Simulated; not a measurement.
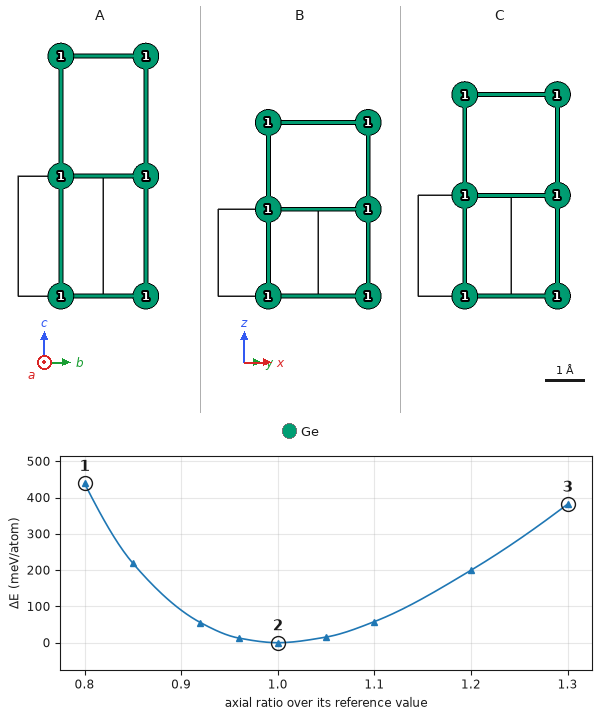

A scan of solid Ge (Cmmm): the ratio of the cell's length along z to its lengths across, counted as 1 for the reference, is changed at fixed volume (a c/a path), with the atoms kept at their fractional coordinates. x, y and z are the Cartesian axes of the input. The frames are shuffled; the numbered points of the plot belong to them. Style: ball-and-stick. Shown: the cell of the calculation, repeated 2 × 2 × 2 with one cell outlined, along the a axis.

Theory: DFT r2SCAN, scalar-relativistic, plane waves, PAW. Set-up: plane-wave cutoff 500 eV; k-point mesh 28 × 28 × 24; occupations gaussian; smearing width 0.15 eV; no spin polarisation. Energies (free energies at the smearing named) are counted from the relaxed crystal.

### Match the frames to the points.

Point 1 is frame B (the relative ratio 0.80, 439 meV/atom); 2 is frame C (the relative ratio 1.00, 0 meV/atom); 3 is frame A (the relative ratio 1.30, 382 meV/atom). The lowest computed point lies at the relative ratio 1.00 (0 meV/atom). At the ends of the scan the energy is 439 meV/atom (0.80) and 382 meV/atom (1.30). The distortion keeps the space group Cmmm. At the relative ratio 1.30 the cell of the drawing goes a 2.903 → 2.660 Å, b 2.903 → 2.660 Å, c 2.646 → 3.152 Å.

Cost: 9 of the runs behind this (r2SCAN single point) needed 44 to 73 s of wall time each (median 52 s), on one thread of Intel Xeon at 2.7 GHz. Launch command: `dft run input.yaml --threads 1 --pin off --max-ram 2560MiB --backend cpu --events-out ev --progress --plain --runs-dir out`. The hosts were shared, so the times are rough. The program was a development build.
